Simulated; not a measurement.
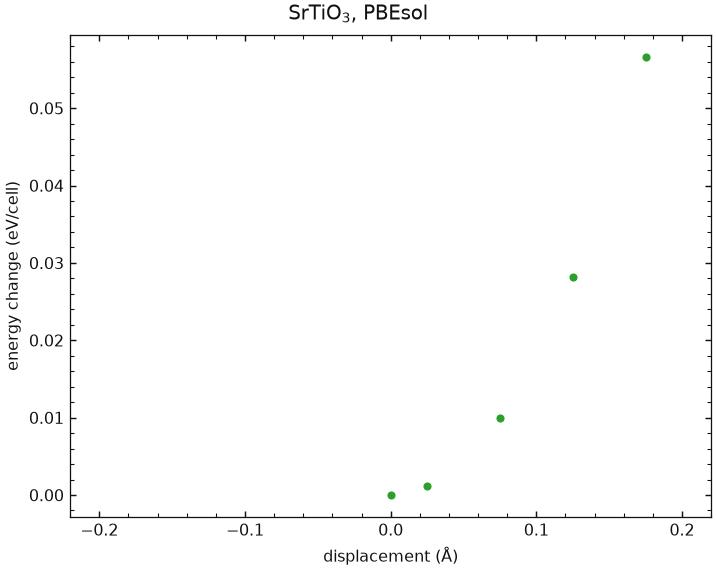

The figure shows the energy change against displacement for SrTiO₃, space group Pm-3m (No. 221).

The given structure:
```yaml
crystal:
  lattice:
    - [3.89112, 0.00000, 0.00000]
    - [0.00000, 3.89112, 0.00000]
    - [0.00000, 0.00000, 3.89112]
  atoms:
    - { symbol: Sr, position: [0.00000, 0.00000, 0.00000] }
    - { symbol: Ti, position: [0.50000, 0.50000, 0.50000] }
    - { symbol: O, position: [0.00000, 0.50000, 0.50000] }
    - { symbol: O, position: [0.50000, 0.00000, 0.50000] }
    - { symbol: O, position: [0.50000, 0.50000, 0.00000] }
```

Computed with an electronic-structure code: all atoms of one element of a crystal moved along a line, all else fixed, by plane-wave density functional theory with PAW datasets, free energies less that of the undisturbed cell; scalar-relativistic. Level: PBEsol, no spin polarisation.

wave cutoff 420 eV; k mesh 8×8×8; occupations Gaussian; smearing width 0.05 eV; k shift (0, 0, 0) (mesh steps); start relaxed; moved element Sr; direction (0, −0.7071, −0.7071) (Cartesian unit vector).

The points at displacement −0.15, −0.05, 0.1 and 0.2 follow from computed ones by symmetry.

The points at displacement −0.200 Å, −0.150 Å, −0.100 Å, −0.050 Å, 0.050 Å, 0.100 Å, 0.150 Å and 0.200 Å are left out of the plot. What values does the calculation give there?

```
displacement (Å)  energy change (eV/cell)
          -0.200                   0.0749
          -0.150                   0.0411
          -0.100                   0.0179
          -0.050                   0.0044
           0.050                   0.0044
           0.100                   0.0179
           0.150                   0.0411
           0.200                   0.0749
```

Cost: 9 of the runs behind this (PBEsol single point; inputs of 5 atoms) took 4.3 to 17 s of wall time each (median 16 s), on one thread of Arm Neoverse V1. Launch command: `dft run input.yaml --threads 1 --pin off --max-ram 2560MiB --backend cpu --events-out ev --progress --plain --runs-dir out`. The hosts were shared, so the times are rough. The program was a development build.
